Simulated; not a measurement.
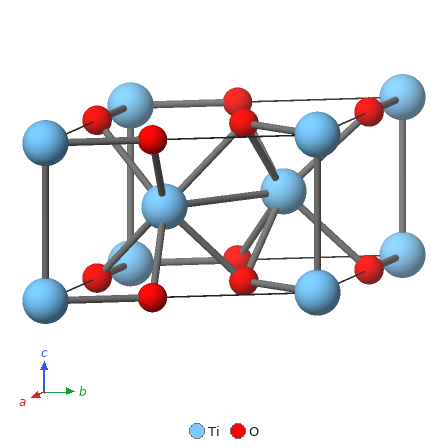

System: a slab cut from TiO (slab content Ti₉O₉), space group P-62m (No. 189). The picture shows the bulk cell.

Structure:
```
CELL_PARAMETERS angstrom
5.01760 0.00000 0.00000
-2.50880 4.34540 0.00000
0.00000 0.00000 2.87420
ATOMIC_POSITIONS crystal
Ti 0.66667 0.33333 0.50000
Ti 0.33333 0.66667 0.50000
Ti 0.00000 0.00000 0.00000
O 0.60660 0.60660 0.00000
O 0.39340 0.00000 0.00000
O 0.00000 0.39340 0.00000
```

Calculation: spacing and rumpling of the atomic planes of a slab cut from the relaxed bulk cell along the Miller plane (conventional indices), bottom to top, after all atoms relax, plane waves with PAW datasets, Γ-centred k mesh. Level: PBE, no spin polarisation.

| setting | value |
| --- | --- |
| space group in which the indices count | 189 |
| Miller index h | 1 |
| Miller index k | 0 |
| Miller index l | 0 |
| top plane | O |
| bottom plane | O |
| planes | 15 |
| surface cell | (1, 1) |
| slab thickness as cut | 12.11 Å |
| vacuum | 15 Å |
| surface area | 14.42 Å² |
| surface a | 2.874 Å |
| surface b | 5.018 Å |
| surface angle | 90 ° |
| slab atoms | 18 |
| wave cutoff | 420 eV |
| k mesh | 12×7×1 |
| occupations | Gaussian |
| smearing width | 0.1 eV |
| boundary | dipole corrected |

Predict the spacing change of each pair of planes. The cases: 1–2; 2–3; 3–4; 4–5; 5–6; 6–7; 7–8; 8–9; 9–10; 10–11; 11–12; 12–13; 13–14; 14–15.

The least value, −0.228 Å, is that of 2–3 and 13–14, and the largest, 0.300 Å, that of 1–2 and 14–15.

```tsv
pair of planes	spacing change (Å)	spacing to next (Å)	content of the two planes
1–2	0.300	0.561	O and Ti
2–3	-0.228	1.221	Ti and TiO
3–4	0.072	1.520	TiO and Ti
4–5	-0.084	0.177	Ti and O
5–6	0.063	0.989	O and O
6–7	-0.026	0.235	O and Ti
7–8	0.009	1.457	Ti and TiO
8–9	0.009	1.457	TiO and Ti
9–10	-0.026	0.235	Ti and O
10–11	0.063	0.989	O and O
11–12	-0.084	0.177	O and Ti
12–13	0.072	1.520	Ti and TiO
13–14	-0.228	1.221	TiO and Ti
14–15	0.300	0.561	Ti and O
```

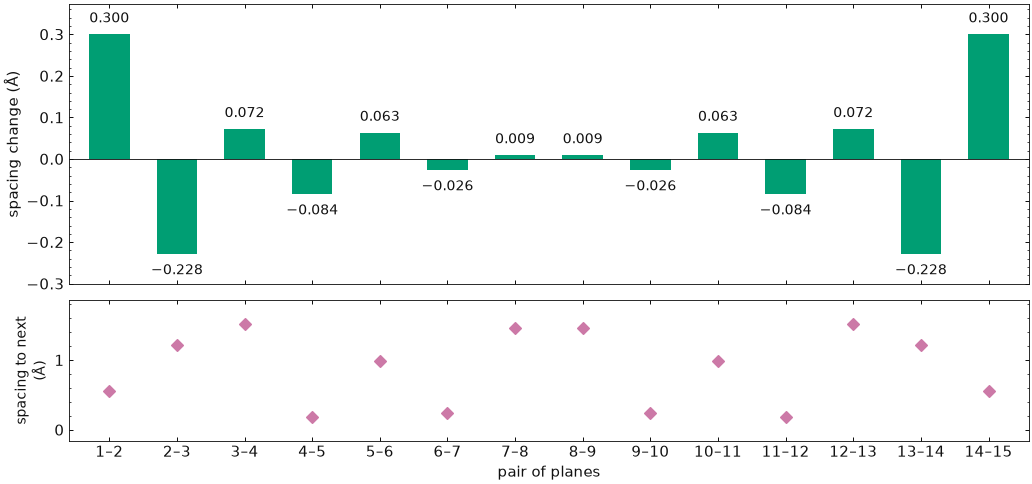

Caveats: k mesh lowers the symmetry; no spin polarisation, a magnetic state may lie lower; xc potential rough in thin density.

Wall-clock times: PBE single point (2 runs, 6 to 18 atoms), 36 to 56 s each on 1 to 2 threads; PBE cell relaxation (6 atoms), 3.1 min on 2 threads; PBE relaxation (18 atoms), 4.6 min on 2 threads. They ran on various Arm Neoverse and Intel Xeon processors. Launch command of the longest: `dft run input.yaml --threads 2 --pin off --max-ram 5120MiB --backend cpu --events-out ev --progress --plain --runs-dir out`. The times give a sense of scale, and aren't a controlled comparison. The hosts were shared, and the program was a development build.
